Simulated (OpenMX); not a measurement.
# Energy of MgB$_{2}$ along an even scaling of the cell

System: MgB$_{2}$ (P6/mmm, 3 atoms in the cell).
Method: Kohn-Sham DFT of a periodic cell, LDA, OpenMX 2013 LDA set, no spin polarisation (OpenMX 3.8.5).

The 7 runs differ only in the geometry, by an even scaling of the cell at fixed fractional positions. The structure derives from an entry of the Crystallography Open Database.

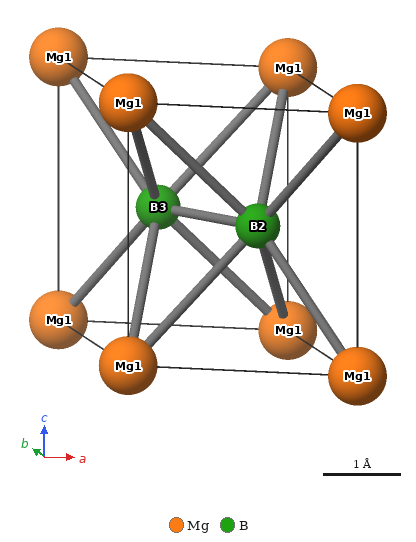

Figure 1. The structure of run 4 (ball-and-stick view of the cell of the calculation, seen slightly off an axis; atoms are numbered from 1 in the order of the input). An atom can appear more than once, as a periodic image.

**Input of run 4**
```
System.CurrrentDirectory             ./
System.Name                          MgB2
DATA.PATH                            ./DFT_DATA13
level.of.stdout                      1
level.of.fileout                     0
Species.Number                       2
<Definition.of.Atomic.Species
  Mg  Mg7.0-s3p2d1           Mg_CA13
  B   B7.0-s2p2d1            B_CA13
Definition.of.Atomic.Species>

Atoms.Number                         3
Atoms.SpeciesAndCoordinates.Unit     FRAC
<Atoms.SpeciesAndCoordinates
    1  Mg    0.0000000000    0.0000000000    0.0000000000   4.000  4.000
    2  B     0.6666666667    0.3333333333    0.5000000000   1.500  1.500
    3  B     0.3333333333    0.6666666667    0.5000000000   1.500  1.500
Atoms.SpeciesAndCoordinates>

Atoms.UnitVectors.Unit               Ang
<Atoms.UnitVectors
     3.0850000000    0.0000000000    0.0000000000
    -1.5425000000    2.6716883707    0.0000000000
     0.0000000000    0.0000000000    3.5230000000
Atoms.UnitVectors>

scf.XcType                           LDA
scf.SpinPolarization                 off
scf.ElectronicTemperature            580.226
scf.energycutoff                     500.0
scf.maxIter                          100
scf.EigenvalueSolver                 band
scf.Kgrid                            11 11 9
scf.Mixing.Type                      rmm-diisk
scf.Init.Mixing.Weight               0.05
scf.Min.Mixing.Weight                0.001
scf.Max.Mixing.Weight                0.3
scf.Mixing.History                   25
scf.Mixing.StartPulay                8
scf.criterion                        1.0e-8
scf.stress.tensor                    on
MD.Type                              nomd
Band.dispersion                      on
Band.Nkpath                          9
<Band.kpath
   16   0.000000  0.000000  0.000000    0.500000  0.000000  0.000000  G M
    9   0.500000  0.000000  0.000000    0.333333  0.333333  0.000000  M K
   18   0.333333  0.333333  0.000000    0.000000  0.000000  0.000000  K G
   12   0.000000  0.000000  0.000000    0.000000  0.000000  0.500000  G A
   16   0.000000  0.000000  0.500000    0.500000  0.000000  0.500000  A L
    9   0.500000  0.000000  0.500000    0.333333  0.333333  0.500000  L H
   18   0.333333  0.333333  0.500000    0.000000  0.000000  0.500000  H A
   12   0.500000  0.000000  0.500000    0.500000  0.000000  0.000000  L M
   12   0.333333  0.333333  0.000000    0.333333  0.333333  0.500000  K H
Band.kpath>
```

Command:
```bash
openmx MgB2.dat -nt 1 > MgB2.std
```

Run 2 has the same physical settings and fractional positions; its lattice vectors (Å) are:
```
   3.043306    0.000000    0.000000
  -1.521653    2.635580    0.000000
   0.000000    0.000000    3.475386
```

**Results, with one run withheld**

```csv
run,volume per atom (Å³),"free energy per atom, from the lowest run given (meV)"
1,9.098,0.00
2,9.292,?
3,9.485,2.14
4,9.679,8.86
5,9.873,18.83
6,10.066,31.81
7,10.260,47.54
```

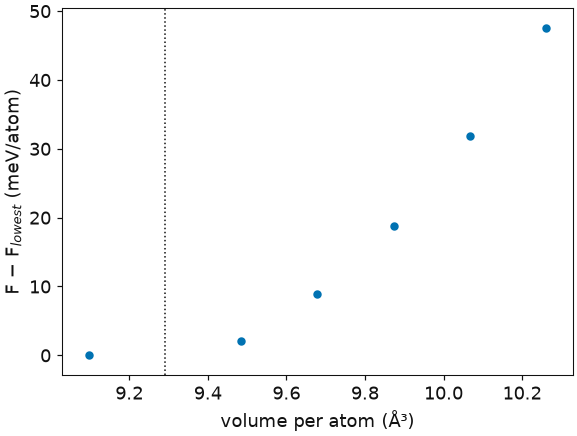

Figure 2. Free energy per atom of the runs given; the dotted line marks run 2.

Fit the runs given and predict run 2.

A cubic polynomial in V^(−2/3) (the Birch–Murnaghan form), fitted to the 6 runs given, misses them by at most 0.02 meV per atom. With x = V^(−2/3) − 0.21940 Å⁻², it reads F = 11.201 − 3180.9 x + 2.077e+05 x² − 2.1631e+05 x³ (meV per atom). At run 2 it gives −0.91 meV per atom, and the run itself gives −0.93. The fit has its minimum at 9.237 Å³ per atom, where V d²F/dV² gives 161 GPa. Cell shape and fractional positions are held, so this is the stiffness under even scaling; the relaxed bulk modulus wasn't computed.

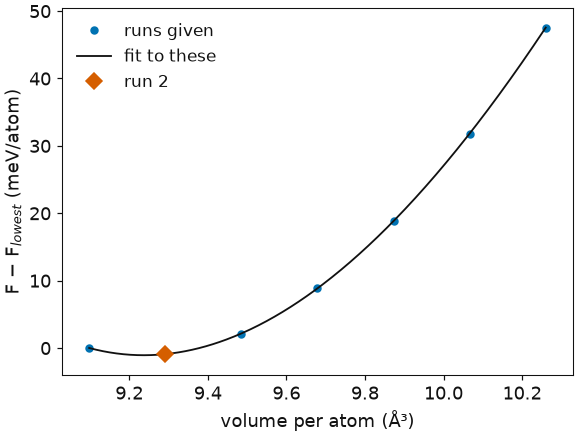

Figure 3. The fit and the withheld run.

**Some lines of the output (run 2)**
```
[...]
  Cell_Volume =    188.114101245753 (Bohr^3)
        Total energy (Hartree) at MD = 1
   kloop=0
   kloop=1
   kloop=544
```

Notes: With a small basis of atomic orbitals these values can differ much from converged plane-wave results.

Wall-clock times with 3 atoms in the input: LDA single point (6 runs), 3.4 to 4.4 min each; LDA band structure, 5.2 min. They ran on one thread of Intel Xeon 6975P-C (Granite Rapids). This isn't a like-for-like benchmark. The hosts were shared with other jobs.
